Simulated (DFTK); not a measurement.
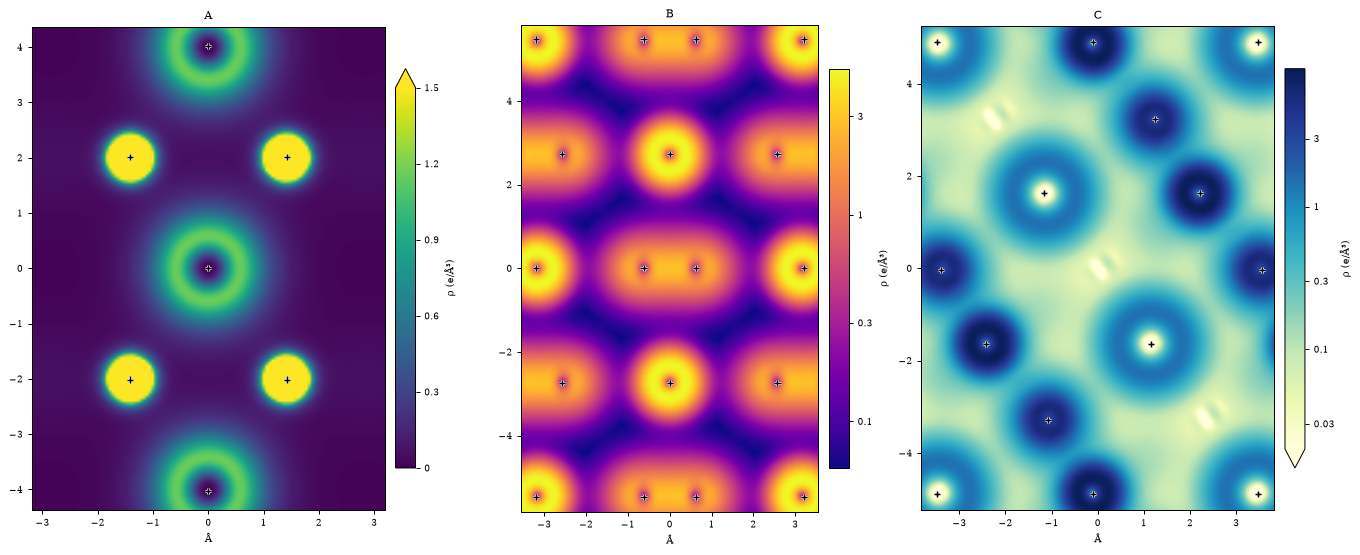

The valence pseudo-density of 3 systems, each on a plane through atoms (crosses mark nuclei in the plane).

All numbers below come from Kohn-Sham DFT of a periodic cell, PBEsol, dojo.nc.sr.PBEsol.v0_4_1.standard.upf in DFTK.

System 1: Li2S, the (011) plane of the conventional cell. Space group Fm-3m.

System 2: CaC2, the (110) plane of the conventional cell. Space group I4/mmm; a cell that goes back to a database of computed crystals (as listed there, or changed since), not necessarily the ambient phase; not relaxed (largest force 0.8 eV/Å).

```
CELL_PARAMETERS angstrom
3.86860 0.00000 0.00000
0.00000 3.86860 0.00000
0.00000 0.00000 6.40422
ATOMIC_POSITIONS crystal
Ca 0.00000 0.00000 0.00000
Ca 0.50000 0.50000 0.50000
C 0.00000 0.00000 0.40211
C 0.50000 0.50000 0.90211
C 0.00000 0.00000 0.59789
C 0.50000 0.50000 0.09789
```

System 3: BaTiO3, the (110) plane of the conventional cell. Space group R3m.

```yaml
crystal:
  lattice:
    - [5.65473, 0.00000, 0.00000]
    - [-2.82737, 4.89714, 0.00000]
    - [0.00000, 0.00000, 6.95518]
  atoms:
    - { symbol: Ba, position: [0.00000, 0.00000, 0.00000] }
    - { symbol: Ba, position: [0.66667, 0.33333, 0.33333] }
    - { symbol: Ba, position: [0.33333, 0.66667, 0.66667] }
    - { symbol: Ti, position: [0.33333, 0.66667, 0.15117] }
    - { symbol: Ti, position: [0.00000, 0.00000, 0.48450] }
    - { symbol: Ti, position: [0.66667, 0.33333, 0.81783] }
    - { symbol: O, position: [0.49703, 0.50297, 0.01157] }
    - { symbol: O, position: [0.16370, 0.83630, 0.34490] }
    - { symbol: O, position: [0.83037, 0.16963, 0.67823] }
    - { symbol: O, position: [0.00593, 0.50297, 0.01157] }
    - { symbol: O, position: [0.67260, 0.83630, 0.34490] }
    - { symbol: O, position: [0.33927, 0.16963, 0.67823] }
    - { symbol: O, position: [0.49703, 0.99407, 0.01157] }
    - { symbol: O, position: [0.16370, 0.32740, 0.34490] }
    - { symbol: O, position: [0.83037, 0.66073, 0.67823] }
```

> Match each panel to its system.

Panel A is system 1, Li2S: the plane holds S and Li. Li–S (2.46 Å): ρ at the midpoint is about 0.29 e/Å³. Panel B is system 2, CaC2: the plane holds Ca and C. C–C (1.25 Å): the density is about 2.8 e/Å³ at the midpoint. Panel C is system 3, BaTiO3: the plane holds Ba, Ti and O. Ti–O (1.87 Å): the density is about 0.84 e/Å³ at the midpoint.

Timing: 3 timed runs behind this (PBEsol single point; inputs of 3 to 5 atoms) took 74 s to 9.8 min of wall time each, on one thread of Intel Xeon 6975P-C (Granite Rapids) or Intel Xeon Platinum 8259CL (Skylake/Cascade Lake). Launch command: `julia --threads=1 run.jl`. The hosts were shared with other jobs, which can slow a run.
